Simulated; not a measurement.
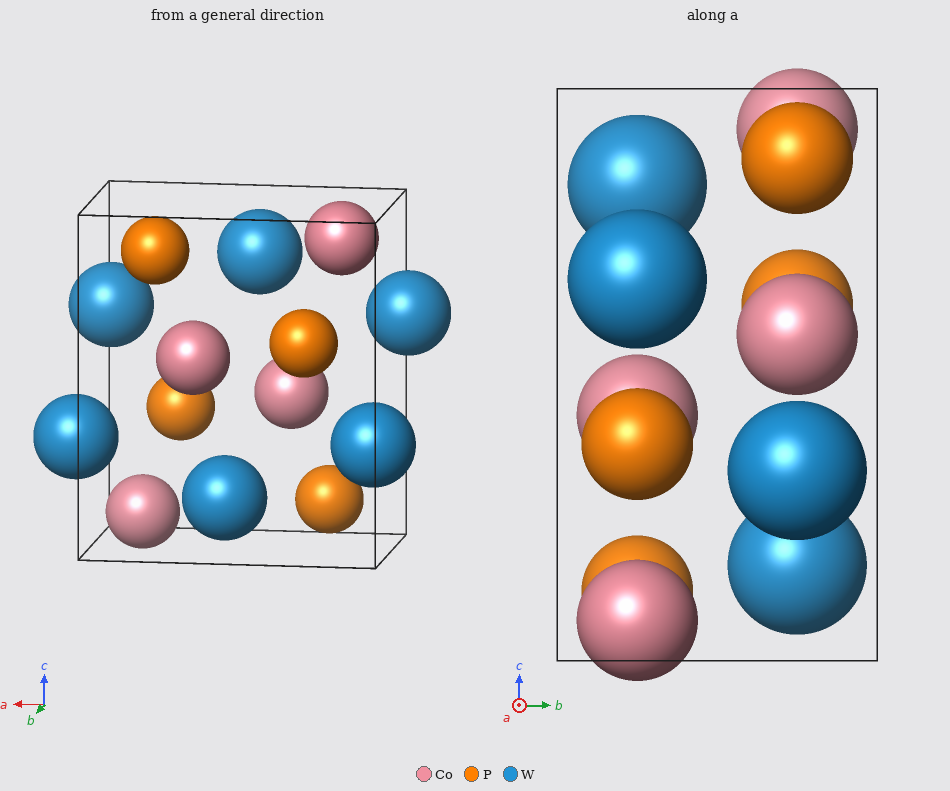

A spheres-only picture of a crystal structure, seen from a general direction and along the a axis. The edges of the conventional unit cell are marked.

Cell dimensions are a = 5.89 Å, b = 3.84 Å, c = 6.87 Å, α = 90.00°, β = 90.00°, γ = 90.00°.

Q: Which compound is drawn?

A: CoPW. The cell holds 4 Co, 4 P, 4 W, counting shared atoms by their share.

Q: Space group?

A: Pnma (No. 62), with Co on 4c, P on 4c and W on 4c.

Origin of the cell: a structure listed in the Materials Project. The cell was then strained or its atoms displaced on purpose. It was set up as input for a calculation with the program.

The PBE fixed-volume relaxation behind this (12 atoms in its input) was stopped at its time limit after 4.1 min of wall time on 2 threads of Arm Neoverse V2. The host was shared, so the time is rough. The program was a development build.
